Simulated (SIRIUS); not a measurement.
# InRh: 7 runs along one coordinate

System: InRh (2 atoms in the cell).
Method: Kohn-Sham DFT of a periodic cell, PBEsol, dojo-sr-pbesol-0.4.1-standard, no spin polarisation (SIRIUS 7.12.0).

The 7 runs differ only in the geometry, by an even scaling of the cell at fixed fractional positions. The structure derives from an entry of the Crystallography Open Database.

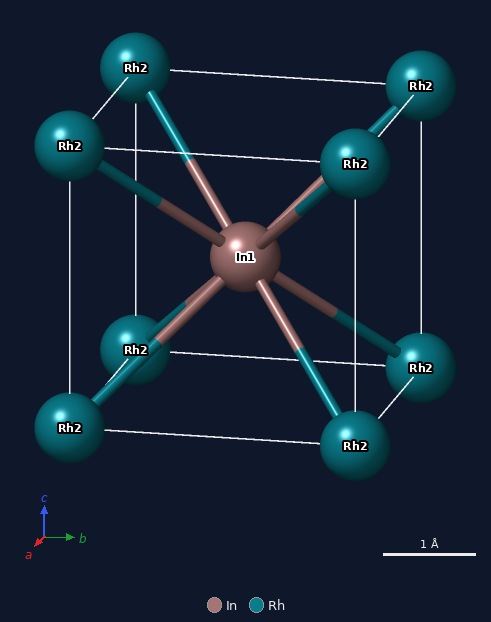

Figure 1. The structure of run 4 (ball-and-stick view of the cell of the calculation, seen slightly off an axis; atoms are numbered from 1 in the order of the input).

### Input of run 4
```
{
  "control": {
    "processing_unit": "cpu",
    "verbosity": 2,
    "num_bands_to_print": 23,
    "print_forces": true,
    "print_stress": true
  },
  "parameters": {
    "electronic_structure_method": "pseudopotential",
    "xc_functionals": ["XC_GGA_X_PBE_SOL", "XC_GGA_C_PBE_SOL"],
    "gk_cutoff": 9.4,
    "pw_cutoff": 18.8,
    "ngridk": [8, 8, 8],
    "shiftk": [0, 0, 0],
    "smearing": "fermi_dirac",
    "smearing_width": 0.0018374661,
    "num_bands": 23,
    "num_mag_dims": 0,
    "num_dft_iter": 100,
    "energy_tol": 1e-08,
    "density_tol": 1e-06
  },
  "iterative_solver": {
    "type": "davidson",
    "min_tolerance": 1e-10
  },
  "mixer": {
    "type": "anderson",
    "beta": 0.7,
    "max_history": 8
  },
  "settings": {
    "tol_ne": 1e-10,
    "pseudo_grid_cutoff": 6.5
  },
  "unit_cell": {
    "lattice_vectors": [
      [6.039564694304, 0.0, 0.0],
      [0.0, 6.039564694304, 0.0],
      [0.0, 0.0, 6.039564694304]
    ],
    "atom_coordinate_units": "lattice",
    "atom_types": ["In", "Rh"],
    "atom_files": {
      "In": "In.json",
      "Rh": "Rh.json"
    },
    "atoms": {
      "In": [
        [0.5, 0.5, 0.5]
      ],
      "Rh": [
        [0.0, 0.0, 0.0]
      ]
    }
  }
}
```

Command:
```bash
upf_to_json In.upf
upf_to_json Rh.upf
OMP_NUM_THREADS=1 sirius.scf --input=sirius.json --output=out.json --task=0
```

Lattice vectors (Å) and fractional positions of run 4:
```
   3.196000    0.000000    0.000000
   0.000000    3.196000    0.000000
   0.000000    0.000000    3.196000
In  0.500000  0.500000  0.500000
Rh  0.000000  0.000000  0.000000
```

Run 6 has the same physical settings and fractional positions; its lattice vectors (Å) are:
```
   3.238057    0.000000    0.000000
   0.000000    3.238057    0.000000
   0.000000    0.000000    3.238057
```

### Results, with one run withheld

| run | volume per atom (Å³) | free energy per atom, from the lowest run given (meV) | pressure (GPa) |
| --- | --- | --- | --- |
| 1 | 15.343 | 32.05 | 11.76 |
| 2 | 15.670 | 12.80 | 7.12 |
| 3 | 15.996 | 2.45 | 3.01 |
| 4 | 16.323 | 0.00 | −0.63 |
| 5 | 16.649 | 4.53 | −3.85 |
| 6 | 16.976 | ? | ? |
| 7 | 17.302 | 31.37 | −9.19 |

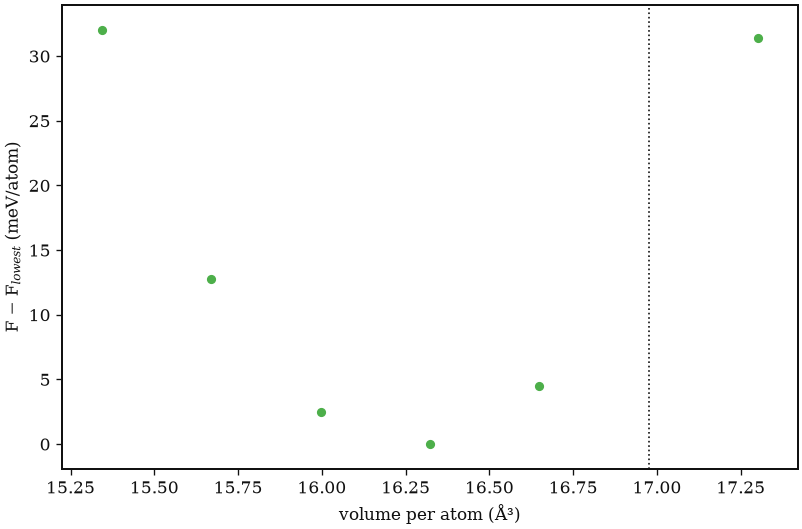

Figure 2. Free energy per atom of the runs given; the dotted line marks run 6.

Estimate the energy of run 6 from the others.

A cubic polynomial in V^(−2/3) (the Birch–Murnaghan form), fitted to the 6 runs given, misses them by at most 0.02 meV per atom. With x = V^(−2/3) − 0.15624 Å⁻², it reads F = 0.099301 + 797.29 x + 8.2286e+05 x² + 2.831e+06 x³ (meV per atom). At run 6 it gives 15.23 meV per atom, and the run itself gives 15.24. The slope of the fit gives a pressure −dF/dV of −6.65 GPa there, and the run prints −6.69 GPa. The fit has its minimum at 16.268 Å³ per atom, where V d²F/dV² gives 174 GPa: the bulk modulus at this level, since symmetry fixes the shape and the positions.

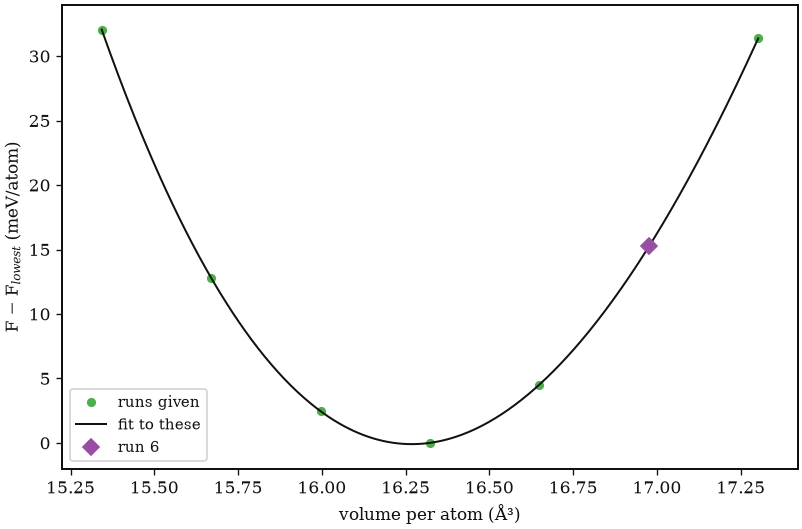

Figure 3. The fit and the withheld run.

### Some lines of the output (run 6)
```
[...]
[find] Efermi                         :       0.64363342
[find] Total energy                   :    -183.54334516 (Ha),    -367.08669031 (Ry)
[find] Free energy (E-TS)             :    -183.54375230 (Ha),    -367.08750461 (Ry)
[find] Efermi                         :       0.64363806
[find] Total energy                   :    -183.54334516 (Ha),    -367.08669033 (Ry)
[find] Free energy (E-TS)             :    -183.54375231 (Ha),    -367.08750462 (Ry)
[find] Efermi                         :       0.64363755
[find] Efermi                         :       0.64363822
[find] Free energy (E-TS)             :    -183.54375231 (Ha),    -367.08750463 (Ry)
[find] Efermi                         :       0.64363834
[find] Total energy                   :    -183.54334517 (Ha),    -367.08669033 (Ry)
[find] Efermi                         :       0.64363836
[find] Efermi                         :       0.64363838
[find] Efermi                         :       0.64363831
```

Cost: 7 timed runs behind this (PBEsol single point; inputs of 2 atoms) took 44 to 50 s of wall time each (median 48 s), on one thread of Intel Xeon Platinum 8488C (Sapphire Rapids). The hosts were shared, so the times are rough.
